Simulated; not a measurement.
**Run report: MoSi₂, geometry relaxation**

System: MoSi₂ (I4/mmm, 3 atoms in the cell).
Method: DFT, PBE, plane waves, PAW, no spin polarisation.

The structure derives from an entry of the Crystallography Open Database.

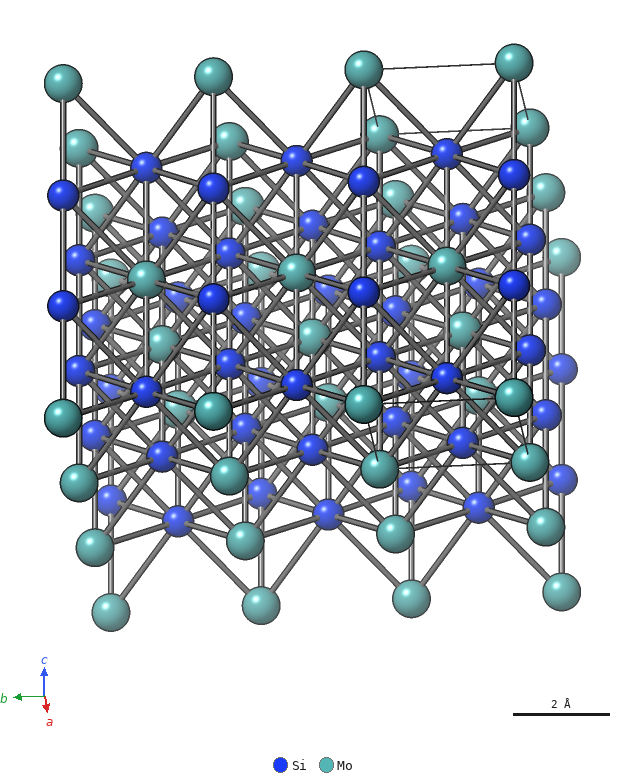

Fig. 1: The starting structure (ball-and-stick view of the cell 2 times as large as that of the calculation, set on its symmetry axes, repeated 3 × 3 × 1, seen at an oblique angle). Near neighbours in the crystal (not all of them lie inside the picture): Si has 5 Mo at 2.57 to 2.59 Å and 5 Si at 2.56 to 2.58 Å; Mo has 10 Si at 2.57 to 2.59 Å.

### Key numbers

```tsv
quantity	value
outcome	converged
space group (tolerance 0.01 Å)	I4/mmm (139)
electrons treated	22
free energy	−6229.0337 eV
Fermi energy	16.908 eV
gap on the k-point mesh	none (metallic)
pressure	14.44 GPa
final volume	38.31 Å³
largest force (length of the vector) at the end	0.005 eV/Å
final cell	a = 4.463 Å, b = 4.463 Å, c = 4.463 Å, α = 138.72°, β = 138.72°, γ = 59.81°
hardware	1 thread of AMD EPYC (Zen 3), 189 GiB of memory available, shared host
wall time	19 s
peak memory	0.38 GiB
```

### Remarks

Settings noted for this run: volume x 0.94, shape and atoms relaxed. These settings are looser than, or depart from, a standard set-up, so the numbers are not reference values for this system. Results are sensitive to the k-point mesh.

### Input file
```yaml
crystal:
  lattice:
    - [-1.5744725181, 1.5744725181, 3.8634368714]
    - [1.5744725181, -1.5744725181, 3.8634368714]
    - [1.5744725181, 1.5744725181, -3.8634368714]
  atoms:
    - { symbol: Si, position: [0.3346412986, 0.3346412986, 0.0] }
    - { symbol: Si, position: [0.6653587014, 0.6653587014, 0.0] }
    - { symbol: Mo, position: [0.0, 0.0, 0.0] }
basis:
  ecutwfc: 420
kpoints:
  mp_grid: { grid: [8, 8, 8] }
hamiltonian:
  xc: pbe
scf:
  occupations: { method: fermi_dirac, width: 0.15 }
output:
  forces: true
  stress: true
  eigenvalues: true
  write_density: true
  write_potential: true
  elf: true
  volumetric_format: npy
relax:
  adjacent_minimum: "off"
  f_tol: 0.01
  max_steps: 30
  cell: { stress_tol: 0.1, fix: [volume] }
```

Command:
```bash
dft run input.yaml --threads 1 --pin off --max-ram 2560MiB --backend cpu --events-out ev --progress --plain --runs-dir out
```

### What the program printed
```
Engine: dft, x86_64-unknown-linux-gnu
Pseudopotentials: kind: paw
Pseudopotential: Si, paw, valence charge 4, recommended cutoff 420 eV (normal), Si.paw
Pseudopotential: Mo, paw, valence charge 14, recommended cutoff 420 eV (normal), Mo.paw
Functional definition: PBE
  parameter kappa = 0.804
  parameter beta = 0.06672455060314922
  exchange = pbe_x(kappa = kappa, mu = beta*pi^2/3)
  correlation = pbe_c(beta = beta)
Crystal: 3 atoms, lattice volume = 38.309 Å³
Basis set: ecut = 420 eV, 761 PW (Γ), exchange–correlation on 60×60×60 points (8 copies of the dense FFT grid, shifted against one another)
Bands: 15, of which v1, the nominal top of the filled ones, is band 11 counted from 1 (10 counted from 0)
Symmetry: 16 space group operations
Space group: I4/mmm (ITA 139), of the structure as read, at distance tolerance 3.4e-5 Å
k-points: 59 of 512
Non-local potential: Si, projectors of the file, l = 0: 2, l = 1: 2, l = 2: 2
Non-local potential: Mo, projectors of the file, l = 0: 3, l = 1: 2, l = 2: 2, l = 3: 1
PAW form: soft (Blöchl's): semilocal exchange-correlation on the pseudo side does not see the compensation charge
PAW one-centre angular grid: Si, 110 points (default); XC on 64 Gauss nodes
PAW one-centre angular grid: Mo, 590 points (default); XC on 64 Gauss nodes
Initial density: superposition of atomic densities (neutral atoms: chi_scale 0, normalization atom), corrected by the library's trained network
Initial wavefunctions: pseudopotential atomic-orbital guess
Functional: x = pbe(κ = 0.804, μ = 0.2195149727645171), c = pbe(β = 0.06672455060314922)
SCF iter   1: F=—  HF=-6229.035148 eV  |F-HF|=—  |Δ(HF+E_count)|=         —  Δρ=4.65e-3  dr2=8.36e-3  ethr=1.77e-3  ⟨swp⟩=5.0  Hψ=4903  notcnv=0
preconditioner: auto → Kerker (q_TF=auto, 2.487 Å⁻¹)  [metal: Δε(μ)=0.310 eV  Ē_g=8.067 eV  σ=0.150 eV  W_gap=0.40  n_scr=10 (ndim 8)  ℏωp=22.4 eV  f_vac=0.000  D(μ)=0.27/eV (n_scr^D=0)]
SCF iter   2: F=—  HF=-6229.033973 eV  |F-HF|=—  |Δ(HF+E_count)|=   1.18e-3  Δρ=2.57e-3  dr2=2.67e-3  ethr=3.80e-5  ⟨swp⟩=1.1  Hψ=1367  notcnv=0
SCF iter   3: F=—  HF=-6229.033354 eV  |F-HF|=—  |Δ(HF+E_count)|=   6.19e-4  Δρ=4.04e-4  dr2=1.15e-4  ethr=1.21e-5  ⟨swp⟩=2.6  Hψ=1424  notcnv=0
SCF iter   4: F=—  HF=-6229.033328 eV  |F-HF|=—  |Δ(HF+E_count)|=   2.56e-5  Δρ=1.42e-4  dr2=5.44e-6  ethr=5.24e-7  ⟨swp⟩=2.3  Hψ=1196  notcnv=0
SCF iter   5: F=—  HF=-6229.033333 eV  |F-HF|=—  |Δ(HF+E_count)|=   4.22e-6  Δρ=2.38e-5  dr2=2.13e-7  ethr=2.47e-8  ⟨swp⟩=2.2  Hψ=1273  notcnv=0
SCF iter   6: F=-6229.033333 eV  HF=-6229.033333 eV  |F-HF|=9.40e-10  |Δ(HF+E_count)|=   1.05e-8  Δρ=4.22e-6  dr2=4.81e-9  ethr=4.55e-10  ⟨swp⟩=8.2  Hψ=5547  notcnv=0
SCF 1 converged in 6 iterations: F = -6229.033333 eV  dr2 = 4.81e-9
  greatest PAW one-centre occupation: 0.998 electrons in one spin orbital (limit 2), on the Mo atom at site 2 (counted from 0), in its partial waves of l = 0
relax step   1: F+E_penalty+E_count = -6229.03333266 eV  Δ(F+E_penalty+E_count) = +0.000e0 eV  max|allowed force component| = 7.651e-2 eV/Å  Δτ_max = 0.0000 Å  P = +14.547 GPa  Ω = 38.309 Å³  fix = [volume]  reactions: volume +14.547 GPa  (6 SCF iters, dr2 threshold 1.00e-7 eV, accepted)
Initial density: handed on by an earlier stage of this run
Initial wavefunctions: those handed on with the density
iter 1 solved again at ethr=6.95e-8 eV; its pass at ethr=3.10e-3 eV (dr2=1.53e-5 eV) is discarded
SCF iter   1: F=—  HF=-6229.033711 eV  |F-HF|=—  |Δ(HF+E_count)|=         —  Δρ=3.08e-4  dr2=2.27e-5  ethr=6.95e-8  ⟨swp⟩=2.7  Hψ=5385  notcnv=0
preconditioner: auto → Kerker (q_TF=auto, 2.487 Å⁻¹)  [metal: Δε(μ)=0.276 eV  Ē_g=8.061 eV  σ=0.150 eV  W_gap=0.37  n_scr=10 (ndim 8)  ℏωp=22.4 eV  f_vac=0.000  D(μ)=0.27/eV (n_scr^D=0)]
SCF iter   2: F=—  HF=-6229.033712 eV  |F-HF|=—  |Δ(HF+E_count)|=   5.81e-8  Δρ=1.65e-4  dr2=7.15e-6  ethr=6.95e-8  ⟨swp⟩=1.0  Hψ=904  notcnv=0
SCF iter   3: F=—  HF=-6229.033709 eV  |F-HF|=—  |Δ(HF+E_count)|=   2.57e-6  Δρ=2.62e-5  dr2=3.16e-7  ethr=3.25e-8  ⟨swp⟩=2.3  Hψ=1402  notcnv=0
SCF iter   4: F=-6229.033709 eV  HF=-6229.033709 eV  |F-HF|=1.21e-8  |Δ(HF+E_count)|=   8.16e-8  Δρ=7.72e-6  dr2=2.23e-8  ethr=1.36e-9  ⟨swp⟩=7.7  Hψ=4928  notcnv=0
SCF 2 converged in 4 iterations: F = -6229.033709 eV  dr2 = 2.23e-8
relax step   2: F+E_penalty+E_count = -6229.03370887 eV  Δ(F+E_penalty+E_count) = -3.762e-4 eV  max|allowed force component| = 2.002e-2 eV/Å  Δτ_max = 0.0026 Å  P = +14.445 GPa  Ω = 38.309 Å³  energy of the carried Pulay correction = -5.034e-18 eV  fix = [volume]  reactions: volume +14.445 GPa  (4 SCF iters, dr2 threshold 3.00e-7 eV, accepted)
iter 1 solved again at ethr=2.64e-8 eV; its pass at ethr=3.10e-3 eV (dr2=5.81e-6 eV) is discarded
SCF iter   1: F=—  HF=-6229.033732 eV  |F-HF|=—  |Δ(HF+E_count)|=         —  Δρ=8.76e-5  dr2=6.91e-6  ethr=2.64e-8  ⟨swp⟩=2.0  Hψ=5262  notcnv=0
preconditioner: auto → Kerker (q_TF=auto, 2.487 Å⁻¹)  [metal: Δε(μ)=0.279 eV  Ē_g=8.061 eV  σ=0.150 eV  W_gap=0.37  n_scr=10 (ndim 8)  ℏωp=22.4 eV  f_vac=0.000  D(μ)=0.27/eV (n_scr^D=0)]
SCF iter   2: F=—  HF=-6229.033736 eV  |F-HF|=—  |Δ(HF+E_count)|=   4.53e-6  Δρ=4.68e-5  dr2=1.87e-6  ethr=2.64e-8  ⟨swp⟩=1.7  Hψ=1045  notcnv=0
SCF iter   3: F=—  HF=-6229.033736 eV  |F-HF|=—  |Δ(HF+E_count)|=   6.15e-7  Δρ=1.59e-5  dr2=2.58e-7  ethr=8.48e-9  ⟨swp⟩=2.3  Hψ=1251  notcnv=0
SCF iter   4: F=-6229.033736 eV  HF=-6229.033736 eV  |F-HF|=1.11e-9  |Δ(HF+E_count)|=   7.06e-8  Δρ=3.18e-6  dr2=2.66e-9  ethr=2.96e-10  ⟨swp⟩=7.7  Hψ=4877  notcnv=0
SCF 3 converged in 4 iterations: F = -6229.033736 eV  dr2 = 2.66e-9
relax step   3: F+E_penalty+E_count = -6229.03373566 eV  Δ(F+E_penalty+E_count) = -2.680e-5 eV  max|allowed force component| = 5.320e-3 eV/Å  Δτ_max = 0.0007 Å  P = +14.441 GPa  Ω = 38.309 Å³  fix = [volume]  reactions: volume +14.441 GPa  (4 SCF iters, dr2 threshold 6.51e-8 eV, accepted)
Initial wavefunctions: pseudopotential atomic-orbital guess (no wavefunctions were taken with the density)
iter 1 solved again at ethr=3.39e-8 eV; its pass at ethr=3.10e-3 eV (dr2=7.46e-6 eV) is discarded
SCF iter   1: F=—  HF=-6229.033728 eV  |F-HF|=—  |Δ(HF+E_count)|=         —  Δρ=3.79e-6  dr2=3.10e-9  ethr=3.39e-8  ⟨swp⟩=3.1  Hψ=7493  notcnv=0
preconditioner: auto → Kerker (q_TF=auto, 2.487 Å⁻¹)  [metal: Δε(μ)=0.278 eV  Ē_g=8.061 eV  σ=0.150 eV  W_gap=0.37  n_scr=10 (ndim 8)  ℏωp=22.4 eV  f_vac=0.000  D(μ)=0.27/eV (n_scr^D=0)]
SCF iter   2: F=—  HF=-6229.033732 eV  |F-HF|=—  |Δ(HF+E_count)|=   4.10e-6  Δρ=2.21e-6  dr2=1.09e-9  ethr=1.41e-11  ⟨swp⟩=2.4  Hψ=1502  notcnv=0
SCF iter   3: F=—  HF=-6229.033732 eV  |F-HF|=—  |Δ(HF+E_count)|=  9.28e-11  Δρ=5.07e-7  dr2=1.35e-10  ethr=4.96e-12  ⟨swp⟩=2.1  Hψ=1267  notcnv=0
SCF iter   4: F=-6229.033732 eV  HF=-6229.033732 eV  |F-HF|=2.73e-12  |Δ(HF+E_count)|=  2.18e-11  Δρ=2.27e-7  dr2=1.20e-11  ethr=1.00e-12  ⟨swp⟩=5.6  Hψ=3598  notcnv=0
SCF 4 converged in 4 iterations: F = -6229.033732 eV  dr2 = 1.20e-11
relax step   4: F+E_penalty+E_count = -6229.03373163 eV  Δ(F+E_penalty+E_count) = +4.033e-6 eV  max|allowed force component| = 5.310e-3 eV/Å  Δτ_max = 0.0000 Å  P = +14.441 GPa  Ω = 38.309 Å³  fix = [volume]  reactions: volume +14.441 GPa  stress off target by 4.47e-2 GPa on what of the cell is left free  SCF on the basis re-selected at this cell (its energy is not comparable with the rows above)  (4 SCF iters)
```

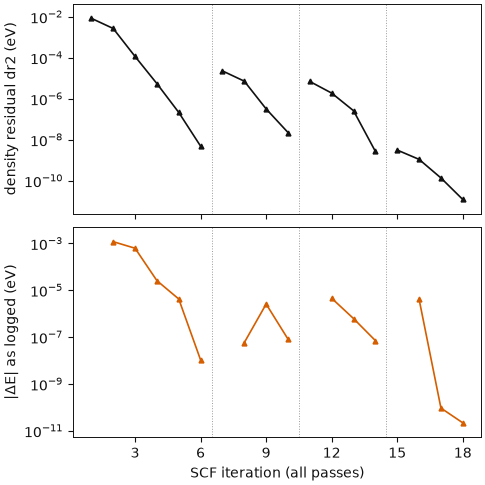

Fig. 2: Convergence of the self-consistent field: density residual dr2 and size of the energy change against the SCF iteration. The dotted lines part the SCF passes of the relaxation: geometry steps, rejected trials and re-solves on a re-selected basis. The passes take 6, 4, 4 and 4 iterations.

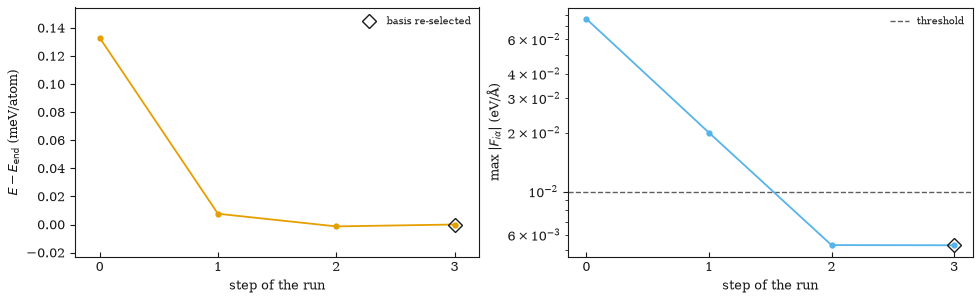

Fig. 3: Progress of the relaxation, step by step (the first geometry is step 0 here and step 1 in the log). The energy falls by 0.1 meV per atom in 2 geometry steps. Largest force component: 0.077 eV/Å at the start, 0.0053 eV/Å at the end. Pressure: 14.55 GPa at the start and 14.44 GPa at the end. The atoms keep their places relative to the cell (all moves are under 0.005 Å). Distances before and after: Si1–Si2 2.555 → 2.566 Å. The space group stays I4/mmm (No. 139). A last SCF at the same geometry on a re-selected plane-wave basis shifts the energy by +0.0 meV per atom. (Atoms are counted from 1 in the order of the input.)

```
basis re-selected at this cell: Δ(F+E_penalty+E_count) = +4.033e-6 eV, ΔP = -0.000 GPa vs the last step (what re-selecting the basis moved, of the pressure what is left beyond the Pulay correction that the steps carried, after the strain that the cell walked since its last selection, with what the two solves' SCF thresholds leave and, on support functions, any second-order correction that the steps lacked; it is no measure of the basis error at this ecutwfc). This SCF's stress stands 4.47e-2 GPa from its target on what of the cell is left free (relax.cell.stress_tol is 1.00e-1 GPa) and its largest allowed force component is 5.31e-3 eV/Å (relax.f_tol is 1.00e-2 eV/Å): within both
SCF converged after 4 iterations
Free energy (F): -6229.033732 eV
Harris-Foulkes:  -6229.033732 eV  (|F-HF|=2.73e-12)
Internal energy: -6229.009890 eV  (E = F + TS)
E sigma→0 (E₀):  -6229.021811 eV
Entropy (-TS):   -0.023841 eV (-7.947 meV/atom)
Fermi energy:    16.908037 eV
--- Per-component energies (eV) ---
  E_band       = -28.008426
  E_kinetic    = 536.185206
  E_local      = -1115.312598  (includes V_loc(G=0)·N_el)
  E_nonlocal   = 193.535927
  E_hartree    = 419.147947
  E_xc         = -300.310370
  E_vxc        = -331.261717  (∫ρ·V_xc dr)
  E_paw        = -4227.231985  (= ΣΔE_a)
  E_vpaw       = -149.451151  (= ΣTr[D̂ρ^β])
  E_aug_tail   = 0.000032  (compensation charges beyond the density's cutoff)
  E_ewald      = -1735.024049
  E_smearing   = -0.023841  (= −TS)
  E_closure    = 0.000000  (closes the sum)
  Σ components = -6229.033732   (vs F -6229.033732, Δ=0.00e0)
--- Forces (eV/Å), atoms counted from 1 ---
  atom   1  Si     0.00000000     0.00000000    -0.00530988
  atom   2  Si    -0.00000000     0.00000000     0.00530988
  atom   3  Mo     0.00000000    -0.00000000    -0.00000000
  max |Σ_I F_I| component: 2.78e-17 eV/Å
--- Stress (GPa, compression-positive) ---
       14.463627       0.000000      -0.000000
        0.000000      14.463627       0.000000
       -0.000000       0.000000      14.396566
  P = ⅓ Tr σ = 14.4413 GPa (144.413 kbar)
--- Band table (eV; the first three rows and the last of 59) ---
  k-point 0: bands = ["-43.7451", "-17.9414", "-17.8189", "-17.8189", "3.0941", "10.2310", "13.5210", "13.6391", "14.1576", "14.1576", "17.3393", "19.9034", "20.3732", "20.6536", "20.6536"]
  k-point 1: bands = ["-43.7383", "-17.9322", "-17.8637", "-17.8574", "3.5943", "10.6615", "12.3782", "13.0533", "13.8095", "15.3416", "15.7570", "19.4928", "20.4579", "20.6503", "20.8610"]
  k-point 2: bands = ["-43.7220", "-17.9628", "-17.9495", "-17.9108", "4.9710", "11.1567", "11.3951", "11.6176", "14.0637", "14.3532", "15.2261", "20.0623", "20.3831", "20.7155", "20.8559"]
  k-point 58: bands = ["-43.7444", "-17.9726", "-17.8210", "-17.8210", "5.0452", "6.5769", "13.1266", "14.5488", "16.2914", "16.2914", "16.4498", "16.4498", "17.4861", "21.7683", "22.6441"]
--- Relaxed structure (3 steps of the walk, 3 accepted, 1 SCFs on fresh bases) ---
  F+E_penalty+E_count = -6229.03373163 eV   max|allowed force component| = 5.310e-3 eV/Å   (the final SCF, on the basis selected at the relaxed cell)
  cell:  # Å, volume = 38.3093 Å³
    - [-1.5733408965448694, 1.5733408965448694, 3.86899640488283]
    - [1.5733408965448694, -1.5733408965448694, 3.86899640488283]
    - [1.5733408965448694, 1.5733408965448694, -3.86899640488283]
  atoms:
    - { symbol: Si, position: [0.33422432588062545, 0.33422432588062545, -1.8858562919622968e-35] }
    - { symbol: Si, position: [0.6657756741193747, 0.6657756741193747, 2.3350243422897177e-35] }
    - { symbol: Mo, position: [1.8708768187061034e-20, 1.8708768187061085e-20, 3.058055828613887e-35] }
```

### Trajectory as extended XYZ (Å, eV, eV/Å), 4 frames, from step=1 to step=4
```
3
Lattice="-1.5745 1.5745 3.8634 1.5745 -1.5745 3.8634 1.5745 1.5745 -3.8634" Properties=species:S:1:pos:R:3:forces:R:3 step=1 energy=-6229.03333 pressure_GPa=14.55
Si    0.0000    0.0000    2.5857    0.0000   0.0000  -0.0765
Si    0.0000    0.0000    5.1411    0.0000   0.0000   0.0765
Mo    0.0000    0.0000    0.0000    0.0000   0.0000   0.0000
3
Lattice="-1.5731 1.5731 3.8700 1.5731 -1.5731 3.8700 1.5731 1.5731 -3.8700" Properties=species:S:1:pos:R:3:forces:R:3 step=2 energy=-6229.03371 pressure_GPa=14.45
Si    0.0000    0.0000    2.5876    0.0000   0.0000  -0.0200
Si    0.0000    0.0000    5.1525    0.0000   0.0000   0.0200
Mo    0.0000    0.0000    0.0000    0.0000   0.0000   0.0000
3
Lattice="-1.5733 1.5733 3.8690 1.5733 -1.5733 3.8690 1.5733 1.5733 -3.8690" Properties=species:S:1:pos:R:3:forces:R:3 step=3 energy=-6229.03374 pressure_GPa=14.44
Si    0.0000    0.0000    2.5862    0.0000   0.0000  -0.0053
Si    0.0000    0.0000    5.1518    0.0000   0.0000   0.0053
Mo    0.0000    0.0000    0.0000    0.0000   0.0000   0.0000
3
Lattice="-1.5733 1.5733 3.8690 1.5733 -1.5733 3.8690 1.5733 1.5733 -3.8690" Properties=species:S:1:pos:R:3:forces:R:3 step=4 energy=-6229.03373 pressure_GPa=14.44
Si    0.0000    0.0000    2.5862    0.0000   0.0000  -0.0053
Si    0.0000    0.0000    5.1518    0.0000   0.0000   0.0053
Mo    0.0000    0.0000    0.0000    0.0000   0.0000   0.0000
```
